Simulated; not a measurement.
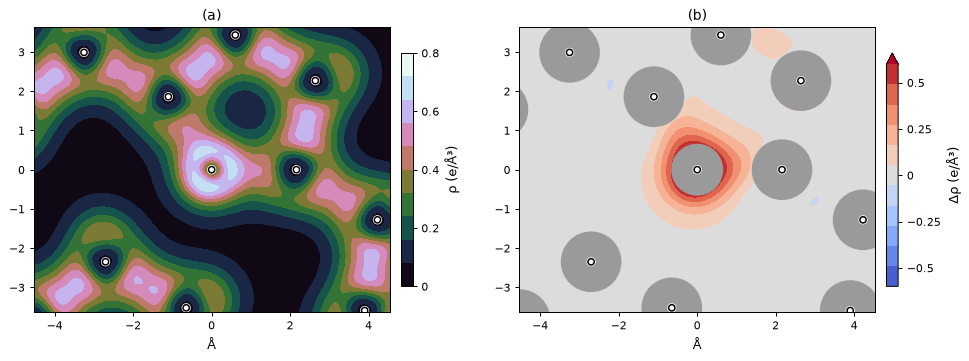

A point defect in Si, in a 32-site supercell (relaxed): (a) valence pseudo-density and (b) its difference from the perfect crystal, on a plane through the defect site (centre) and two of its neighbours; periodic copies of the defect may show near the edges. Circles mark nuclei; grey discs cover the cores in (b).

Host space group P6_3/mmc; k mesh 3×3×1, Gaussian smearing of 0.05 eV; spin-polarised. Periodic copies of the defect are only 7.6 Å apart, so its states may overlap. The defect started at one place with small seeded moments; other sites and spin states weren't tried.

Computed with DFT PBE, scalar-relativistic, plane waves, PAW.

Question: Which defect is it: interstitial Li, interstitial B or a silicon vacancy?

Answer: Interstitial B: the cell holds an extra atom off the host sites. Counted by group (filled d shells left out), the cell holds 3 valence electrons more than the perfect one, and no moment. The electron count is odd, yet no moment remains: both spins share partly filled bands (by smearing, or filled at some k-points only), which isn't shown to be the ground state.

Cost: 3 timed runs behind this (inputs of 32 to 33 atoms) took 2.6 s to 3.2 min of wall time each, on 4 threads of Arm Neoverse V1. Launch command: `dft run input.yaml --threads 4 --pin off --max-ram 10240MiB --backend cpu --events-out ev --progress --plain --runs-dir out`. The machines were shared with other jobs. The program was a development build.
